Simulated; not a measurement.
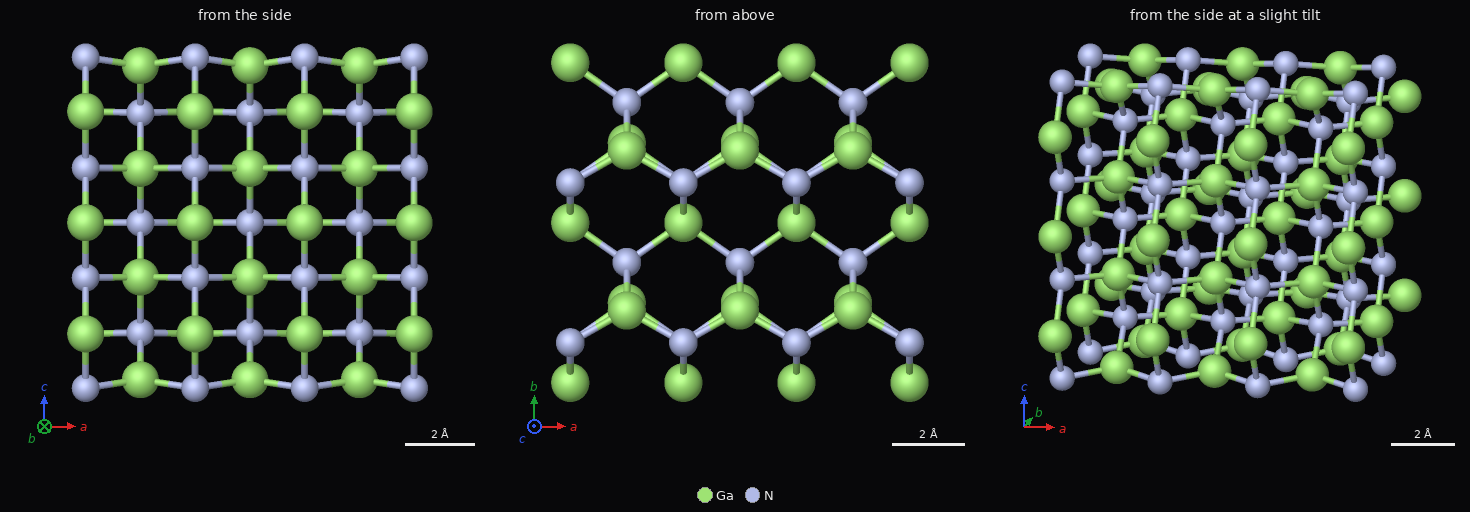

A ball-and-stick picture of a periodic slab, seen from the side, from above and from the side at a slight tilt. The surface normal points up in side views; the vacuum is left out. 3×2 cells are drawn in the plane, with atoms at the edges repeated.

The cell holds 7 Ga, 7 N. The slab was cut from bulk GaN (F-43m).

> Which species face the vacuum on either side?

The top face ends in Ga and N, the bottom face in Ga and N. The two faces are alike.

> What height do the atoms span?

About 10 Å from the lowest to the highest atom.

> What is the stacking of atomic planes, top to bottom?

Seven planes: GaN / GaN / GaN / GaN / GaN / GaN / GaN.

> Name the surface by its Miller indices.

(1 1 0).

Theory: DFT PBEsol, scalar-relativistic, plane waves, PAW. Numerical settings: plane-wave cutoff 420 eV, k-grid 8×6×1, Gaussian smearing of 0.05 eV, no spin polarisation.

> State the positions of the band edges relative to the top vacuum level.

The valence edge lies 5.82 eV below it (ionisation potential) and the conduction edge 4.26 eV (electron affinity). These are Kohn-Sham band edges, only estimates of the true removal and addition energies, and on cut faces they can belong to dangling-bond states in place of the bulk bands.

Source of the structure: a structure based on an entry of the Materials Project, from which, or from its relaxed cell, a slab was cut. The atoms were relaxed in a fixed cell with the program, DFT PBEsol, scalar-relativistic, plane waves, PAW.

The PBEsol relaxation behind this (14 atoms in its input) needed 6.5 min (wall time) on one thread of Intel Xeon at 2.7 GHz, with a peak memory of 0.77 GiB. Command: `dft run input.yaml --threads 1 --pin off --max-ram 2560MiB --backend cpu --events-out ev --progress --plain --runs-dir out`. The host was shared with other jobs. The program was a development build.
